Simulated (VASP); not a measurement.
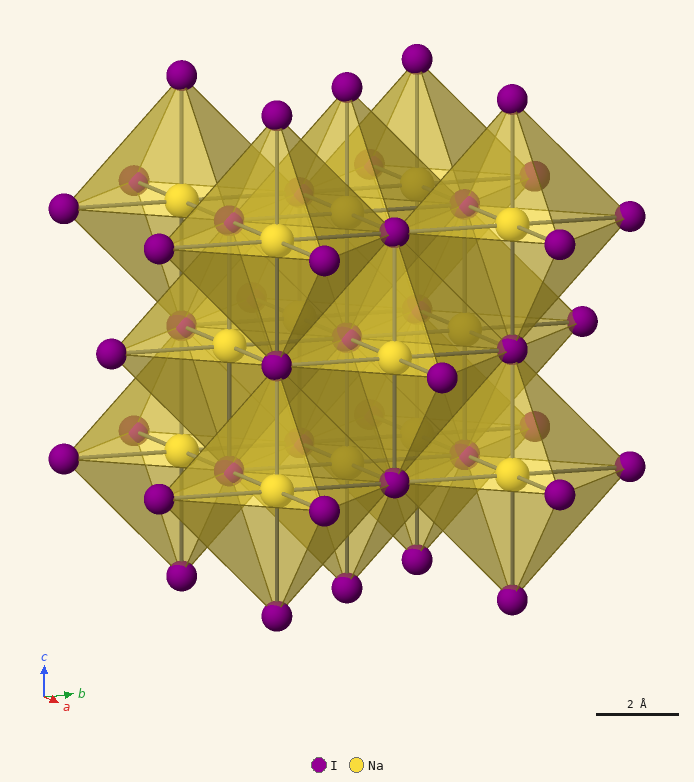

The structure (polyhedral view of the cell of the calculation, seen slightly off an axis; polyhedra are completed across the faces of the cell).

# NaI: optical-spectrum calculation (part 1 of 4)

System: NaI (Fm-3m, 8 atoms in the cell).
Method: Kohn-Sham DFT of a periodic cell, PBE with D3, VASP PAW PBE potentials, materialsproject, no spin polarisation (VASP 6.6.1).

The structure derives from an entry of the Crystallography Open Database. It belongs to a series of runs on one base structure; here: volume scaled by 0.88.

OSZICAR:
```
N       E                     dE             d eps       ncg     rms          rms(c)
DAV:   1     0.508706659763E+03    0.50871E+03   -0.24274E+04  1088   0.102E+03
DAV:   2     0.399563457854E+02   -0.46875E+03   -0.43843E+03  1064   0.272E+02
DAV:   3    -0.187557316763E+02   -0.58712E+02   -0.57673E+02  1240   0.109E+02
DAV:   4    -0.213010058785E+02   -0.25453E+01   -0.25370E+01  1272   0.219E+01
DAV:   5    -0.214043360907E+02   -0.10333E+00   -0.10332E+00  1424   0.433E+00    0.363E+00
RMM:   6    -0.212084696259E+02    0.19587E+00   -0.19354E-01  1267   0.118E+00    0.246E+00
RMM:   7    -0.211841430974E+02    0.24327E-01   -0.30051E-01  1236   0.132E+00    0.975E-01
RMM:   8    -0.211861063593E+02   -0.19633E-02   -0.17186E-02  1304   0.759E-01    0.301E-01
RMM:   9    -0.211859715854E+02    0.13477E-03   -0.29828E-03  1565   0.284E-01    0.110E-01
RMM:  10    -0.211860725946E+02   -0.10101E-03   -0.87472E-04  1650   0.140E-01    0.108E-01
RMM:  11    -0.211861142150E+02   -0.41620E-04   -0.10655E-04  1604   0.467E-02    0.412E-02
RMM:  12    -0.211861022998E+02    0.11915E-04   -0.50369E-05  1273   0.244E-02    0.654E-02
RMM:  13    -0.211861028281E+02   -0.52825E-06   -0.77675E-06  1572   0.128E-02    0.272E-02
RMM:  14    -0.211861021798E+02    0.64826E-06   -0.27054E-06  1619   0.764E-03    0.104E-02
RMM:  15    -0.211861016164E+02    0.56342E-06   -0.40534E-07  1273   0.301E-03    0.581E-03
RMM:  16    -0.211861012961E+02    0.32029E-06   -0.25349E-07  1220   0.214E-03    0.809E-04
RMM:  17    -0.211861013391E+02   -0.42959E-07   -0.52057E-08   771   0.108E-03
   1 F= -.23222045E+02 E0= -.23222045E+02  d E =-.909018E-10
 imaginary and real dielectric function
```

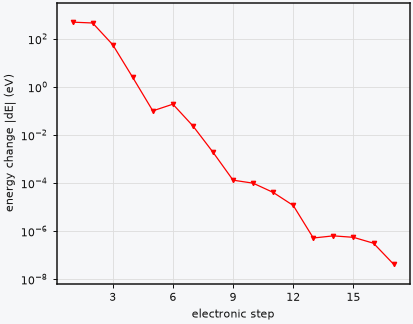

Convergence of the self-consistent field: energy change |dE| against the electronic step. It takes 17 electronic steps.

Parts of OUTCAR:
```
PREC = Accurate
   ENCUT = 520
   EDIFF = 1E-7
   ISMEAR = -1
   LREAL = False
   LASPH = True
   NELM = 60
   ISIF = 2
   GGA = PE
   IVDW = 11
 IVDW          = 11
 VDW_S6        =  1.00000000  s6, scaling of the dipole-dipole dispersion
 VDW_S8        =  0.72200000  s8, scaling of the dipole-quadrupole dispersion
 VDW_RADIUS    = 50.20216178  two-body interaction cutoff (in Angstroms)
 VDW_CNRADIUS  = 21.16708996  CN, coordination number cutoff (in Angstroms)

 ion  position               nearest neighbor table
   1  0.500  0.000  0.000-   5 3.10   7 3.10   8 3.10   7 3.10   8 3.10   5 3.10
   2  0.000  0.500  0.000-   5 3.10   6 3.10   8 3.10   6 3.10   5 3.10   8 3.10
   3  0.000  0.000  0.500-   5 3.10   6 3.10   7 3.10   5 3.10   6 3.10   7 3.10
   4  0.500  0.500  0.500-   6 3.10   7 3.10   8 3.10   8 3.10   7 3.10   6 3.10
   5  0.000  0.000  0.000-   1 3.10   2 3.10   3 3.10   3 3.10   2 3.10   1 3.10
   6  0.000  0.500  0.500-   2 3.10   3 3.10   4 3.10   2 3.10   3 3.10   4 3.10
   7  0.500  0.000  0.500-   1 3.10   3 3.10   4 3.10   1 3.10   4 3.10   3 3.10
   8  0.500  0.500  0.000-   1 3.10   2 3.10   4 3.10   4 3.10   1 3.10   2 3.10

  LATTYP: Found a simple cubic cell.
 ALAT       =     6.2027804900

  Lattice vectors:

 A1 = (   6.2027804900,   0.0000000000,   0.0000000000)
 A2 = (   0.0000000000,   6.2027804900,   0.0000000000)
 A3 = (   0.0000000000,   0.0000000000,   6.2027804900)

Analysis of symmetry for initial positions (statically):
=====================================================================
 Subroutine PRICEL returns following result:

  LATTYP: Found a face centered cubic cell.
 ALAT       =     6.2027804900

  Lattice vectors:

 A1 = (   3.1013902450,  -3.1013902450,   0.0000000000)
 A2 = (   3.1013902450,   0.0000000000,   3.1013902450)
 A3 = (   0.0000000000,  -3.1013902450,   3.1013902450)

   4 primitive cells build up your supercell.

 Routine SETGRP: Setting up the symmetry group for a
 simple cubic supercell.

 Subroutine GETGRP returns: Found 48 space group operations
 (whereof 48 operations were pure point group operations)
 out of a pool of 48 trial point group operations.

The static configuration has the point symmetry O_h .

Analysis of symmetry for dynamics (positions and initial velocities):
=====================================================================
 Subroutine PRICEL returns following result:

  LATTYP: Found a face centered cubic cell.
 ALAT       =     6.2027804900

  Lattice vectors:

 A1 = (   3.1013902450,  -3.1013902450,   0.0000000000)
 A2 = (   3.1013902450,   0.0000000000,   3.1013902450)
 A3 = (   0.0000000000,  -3.1013902450,   3.1013902450)

   4 primitive cells build up your supercell.

 Routine SETGRP: Setting up the symmetry group for a
 simple cubic supercell.

 Subroutine GETGRP returns: Found 48 space group operations
 (whereof 48 operations were pure point group operations)
 out of a pool of 48 trial point group operations.

The dynamic configuration has the point symmetry O_h .

 Subroutine INISYM returns: Found 48 space group operations
 (whereof 48 operations are pure point group operations),
 and found     4 'primitive' translations

----------------------------------------------------------------------------------------

                                     Primitive cell

  volume of cell :      59.6622

  direct lattice vectors                    reciprocal lattice vectors
     3.101390245 -3.101390245  0.000000000     0.161218022 -0.161218022 -0.161218022
     3.101390245  0.000000000  3.101390245     0.161218022  0.161218022  0.161218022
     0.000000000 -3.101390245  3.101390245    -0.161218022 -0.161218022  0.161218022

  length of vectors
     4.386028147  4.386028147  4.386028147     0.279237805  0.279237805  0.279237805

  position of ions in fractional coordinates (direct lattice)
     0.500000000  0.500000000  0.500000000
     0.000000000  0.000000000  0.000000000

  ion indices of the primitive-cell ions
   primitive index   ion index
                 1           1
                 2           5

----------------------------------------------------------------------------------------

 KPOINTS: regular mesh

Automatic generation of k-mesh.
 Grid dimensions read from file:
 generate k-points for:    5    5    5

 Generating k-lattice:

  Cartesian coordinates                     Fractional coordinates (reciprocal lattice)
     0.032243604  0.000000000  0.000000000     0.200000000  0.000000000  0.000000000
     0.000000000  0.032243604  0.000000000     0.000000000  0.200000000  0.000000000
     0.000000000  0.000000000  0.032243604     0.000000000  0.000000000  0.200000000

  Length of vectors
     0.032243604  0.032243604  0.032243604

  Shift w.r.t. Gamma in fractional coordinates (k-lattice)
     0.000000000  0.000000000  0.000000000

 Subroutine IBZKPT returns following result:
 ===========================================

 Found     10 irreducible k-points:

 Following reciprocal coordinates:
            Coordinates               Weight
  0.000000  0.000000  0.000000      1.000000
  0.200000  0.000000  0.000000      6.000000
  0.400000  0.000000  0.000000      6.000000
  0.200000  0.200000  0.000000     12.000000
  0.400000  0.200000  0.000000     24.000000
  0.400000  0.400000  0.000000     12.000000
  0.200000  0.200000  0.200000      8.000000
  0.400000  0.200000  0.200000     24.000000
  0.400000  0.400000  0.200000     24.000000
  0.400000  0.400000  0.400000      8.000000
   k-points           NKPTS =     10   k-points in BZ     NKDIM =     10   number of bands    NBANDS=     52
   number of dos      NEDOS =   2000   number of ions     NIONS =      8
   total plane-waves  NPLWV = 110592
   dimension x,y,z NGX =    48 NGY =   48 NGZ =   48
   dimension x,y,z NGXF=    96 NGYF=   96 NGZF=   96
   ions per type =               4   4
   NGX,Y,Z   is equivalent  to a cutoff of  12.86, 12.86, 12.86 a.u.
   NGXF,Y,Z  is equivalent  to a cutoff of  25.73, 25.73, 25.73 a.u.
 SYSTEM =  unknown system
   PREC   = accura    normal or accurate (medium, high low for compatibility)
   ISTART =      0    job   : 0-new  1-cont  2-samecut
   ICHARG =      2    charge: 1-file 2-atom 10-const
   ISPIN  =      1    spin polarized calculation?
   LNONCOLLINEAR =      F non collinear calculations
   LSORBIT =      F    spin-orbit coupling
   LASPH  =      T    aspherical Exc in radial PAW
   ENCUT  =  520.0 eV  38.22 Ry    6.18 a.u.  11.53 11.53 11.53*2*pi/ulx,y,z
   NELM   =     60;   NELMIN=  2; NELMDL= -5     # of ELM steps
   EDIFF  = 0.1E-06   stopping-criterion for ELM
   LREAL  =      F    real-space projection
   EDIFFG = 0.1E-05   stopping-criterion for IOM
   NSW    =      0    number of steps for IOM
   IBRION =     -1    ionic relax: 0-MD 1-quasi-New 2-CG
   NFREE  =      0    steps in history (QN), initial steepest desc. (CG)
   ISIF   =      2    stress and relaxation
   ISYM   =      2    0-nonsym 1-usesym 2-fastsym
   POTIM  = 0.5000    time-step for ionic-motion
   TEBEG  =    0.0;   TEEND  =   0.0 temperature during run
   PSTRESS=    0.0 pullay stress
   NELECT =      56.0000    total number of electrons
   NUPDOWN=      -1.0000    fix difference up-down
   EMIN   =  10.00;   EMAX   =-10.00  energy-range for DOS
   EFERMI =   0.00;   METHOD = LEGACY
   ISMEAR =    -1;   SIGMA  =   0.05  broadening in eV -4-tet -1-fermi 0-gaus
   EFERMI_NEDOS =   21; number of points for ismear=-14 and -15
   IALGO  =     68    algorithm
   IMIX   =      4    mixing-type and parameters
     AMIX     =   0.40;   BMIX     =  1.00
     AMIX_MAG =   1.60;   BMIX_MAG =  1.00
  volume/ion in A,a.u.               =      29.83       201.31
  Fermi-wavevector in a.u.,A,eV,Ry     =   1.009759  1.908168 13.872682  1.019613
  Thomas-Fermi vector in A             =   2.142707
   LORBIT       =      0    0 simple, 1 ext, 2 COOP (PROOUT), +10 PAW based schemes
   GGA     = PE    functional components
   LHFCALC =     F    Hartree Fock is set to
   AEXX    =    0.0000 exact exchange contribution
   IVDW    =    11    specifies the selected vdW correction
   LEPSILON=     F    determine dielectric tensor
   LRPA    =     F    only Hartree local field effects (RPA)
 non-spin polarized calculation
 RMM-DIIS sequential band-by-band and
  energy-cutoff  :      520.00
  volume of cell :      238.65
 maximum number of plane-waves:      6451
 NGX is ok and might be reduce to    48
   NGX = 23   NGY = 23   NGZ = 23

 number of electron      56.0000080 magnetization

 Free energy of the ion-electron system (eV)
  ---------------------------------------------------
  ext. energy  EPLUGINS =         0.00000000
  ---------------------------------------------------
  free energy    TOTEN  =       -21.18610134 eV

  energy without entropy =      -21.18610134  energy(sigma->0) =      -21.18610134

 E-fermi :   2.8491     XC(G=0):  -8.2315     alpha+bet : -8.8654

 val. band max:        1.7747175994   @ k =   0.0000   0.0000   0.0000
 cond. band min:       5.7976207737   @ k =   0.0000   0.0000   0.0000
 fundamental gap:      4.0229031743
 Fermi energy:         2.8490830648

 k-point     1 :       0.0000    0.0000    0.0000
  band No.  band energies     occupation
      1     -20.5648      2.00000
      2     -20.5648      2.00000
      3     -20.5648      2.00000
      4     -20.5604      2.00000
      5     -20.5604      2.00000
      6     -20.5604      2.00000
      7     -20.5604      2.00000
      8     -20.5604      2.00000
      9     -20.5604      2.00000
     10     -20.5573      2.00000
     11     -20.5573      2.00000
     12     -20.5573      2.00000
     13      -9.6179      2.00000
     14      -9.0517      2.00000
     15      -9.0517      2.00000
     16      -9.0517      2.00000
     17      -0.5816      2.00000
     18      -0.5816      2.00000
     19      -0.5816      2.00000
     20       0.8411      2.00000
     21       0.8411      2.00000
     22       0.8411      2.00000
     23       0.8411      2.00000
     24       0.8411      2.00000
     25       0.8411      2.00000
     26       1.7747      2.00000
     27       1.7747      2.00000
     28       1.7747      2.00000
     29       5.7976      0.00000
     30       6.3527      0.00000
     31       6.3527      0.00000
     32       6.3527      0.00000
     33       7.0607      0.00000
     34       7.0607      0.00000
     35       7.0607      0.00000
     36       9.6810      0.00000
     37       9.6810      0.00000
     38       9.6810      0.00000
     39      11.7233      0.00000
     40      11.7233      0.00000

 k-point     2 :       0.2000    0.0000    0.0000
  band No.  band energies     occupation
      1     -20.5644      2.00000
      2     -20.5644      2.00000
      3     -20.5642      2.00000
      4     -20.5608      2.00000
      5     -20.5608      2.00000
      6     -20.5605      2.00000
      7     -20.5605      2.00000
      8     -20.5601      2.00000
      9     -20.5601      2.00000
     10     -20.5582      2.00000
     11     -20.5576      2.00000
     12     -20.5576      2.00000
     13      -9.5652      2.00000
     14      -9.1070      2.00000
     15      -9.0466      2.00000
     16      -9.0466      2.00000
     17      -0.4796      2.00000
     18      -0.4796      2.00000
     19      -0.4426      2.00000
     20       0.6524      2.00000
     21       0.6524      2.00000
     22       0.7526      2.00000
     23       0.7526      2.00000
     24       0.9153      2.00000
     25       0.9153      2.00000
     26       1.3806      2.00000
     27       1.6660      2.00000
     28       1.6660      2.00000
     29       6.3385      0.00000
     30       6.6144      0.00000
     31       6.7505      0.00000
     32       6.7505      0.00000
     33       7.2020      0.00000
     34       7.4996      0.00000
     35       7.4996      0.00000
     36       9.1405      0.00000
     37       9.9704      0.00000
     38       9.9704      0.00000
     39      10.8280      0.00000
     40      11.6190      0.00000

 k-point     3 :       0.4000    0.0000    0.0000
  band No.  band energies     occupation
      1     -20.5633      2.00000
      2     -20.5633      2.00000
      3     -20.5626      2.00000
      4     -20.5619      2.00000
      5     -20.5619      2.00000
      6     -20.5607      2.00000
      7     -20.5607      2.00000
      8     -20.5603      2.00000
      9     -20.5593      2.00000
     10     -20.5593      2.00000
     11     -20.5584      2.00000
     12     -20.5584      2.00000
     13      -9.4257      2.00000
     14      -9.2506      2.00000
     15      -9.0382      2.00000
     16      -9.0382      2.00000
     17      -0.1891      2.00000
     18      -0.1891      2.00000
     19      -0.0270      2.00000
     20       0.2328      2.00000
     21       0.2328      2.00000
     22       0.6195      2.00000
     23       0.6195      2.00000
     24       0.6316      2.00000
     25       1.1217      2.00000
     26       1.1217      2.00000
     27       1.4057      2.00000
     28       1.4057      2.00000
     29       7.2485      0.00000
     30       7.3152      0.00000
     31       7.6213      0.00000
     32       7.6527      0.00000
     33       7.6527      0.00000
     34       8.2969      0.00000
     35       8.6485      0.00000
     36       8.6485      0.00000
     37       9.7370      0.00000
     38      10.1821      0.00000
     39      10.1924      0.00000
     40      10.1924      0.00000

 k-point     4 :       0.2000    0.2000    0.0000
  band No.  band energies     occupation
      1     -20.5642      2.00000
      2     -20.5642      2.00000
      3     -20.5640      2.00000
      4     -20.5620      2.00000
      5     -20.5605      2.00000
      6     -20.5605      2.00000
      7     -20.5600      2.00000
      8     -20.5600      2.00000
      9     -20.5598      2.00000
     10     -20.5595      2.00000
     11     -20.5579      2.00000
     12     -20.5573      2.00000
     13      -9.5159      2.00000
     14      -9.0961      2.00000
     15      -9.0961      2.00000
     16      -9.0470      2.00000
     17      -0.4013      2.00000
     18      -0.4013      2.00000
     19      -0.3790      2.00000
     20       0.2927      2.00000
     21       0.7318      2.00000
     22       0.7318      2.00000
     23       0.8779      2.00000
     24       0.8779      2.00000
     25       0.9535      2.00000
     26       0.9704      2.00000
     27       1.5459      2.00000
     28       1.7227      2.00000
     29       6.7105      0.00000
     30       6.8549      0.00000
     31       7.0034      0.00000
     32       7.0034      0.00000
     33       7.6275      0.00000
     34       7.6275      0.00000
     35       8.0817      0.00000
     36       9.0927      0.00000
     37       9.9661      0.00000
     38      10.0248      0.00000
     39      10.6660      0.00000
     40      10.6660      0.00000

 k-point     5 :       0.4000    0.2000    0.0000
  band No.  band energies     occupation
      1     -20.5640      2.00000
      2     -20.5633      2.00000
      3     -20.5632      2.00000
      4     -20.5629      2.00000
      5     -20.5616      2.00000
      6     -20.5616      2.00000
      7     -20.5597      2.00000
      8     -20.5597      2.00000
      9     -20.5595      2.00000
     10     -20.5588      2.00000
     11     -20.5587      2.00000
     12     -20.5577      2.00000
     13      -9.3864      2.00000
     14      -9.2258      2.00000
     15      -9.0724      2.00000
     16      -9.0536      2.00000
     17      -0.2824      2.00000
     18      -0.1294      2.00000
     19      -0.0928      2.00000
     20      -0.0619      2.00000
     21       0.3216      2.00000
     22       0.3591      2.00000
     23       0.8670      2.00000
     24       0.9475      2.00000
     25       0.9533      2.00000
     26       1.1846      2.00000
     27       1.2607      2.00000
     28       1.5270      2.00000
     29       7.5146      0.00000
     30       7.5361      0.00000
     31       7.6195      0.00000
     32       7.8768      0.00000
     33       8.0000      0.00000
     34       8.5649      0.00000
     35       8.7329      0.00000
     36       9.0328      0.00000
     37       9.2492      0.00000
     38       9.4739      0.00000
     39       9.5086      0.00000
     40      10.1599      0.00000

 [... the levels of 4 k-points are left out ...]
```

Timing: the VASP run behind this (8 atoms in its input) needed 1.9 min of wall time on one MPI rank of Intel Xeon Platinum 8488C (Sapphire Rapids). The host was shared with other jobs.
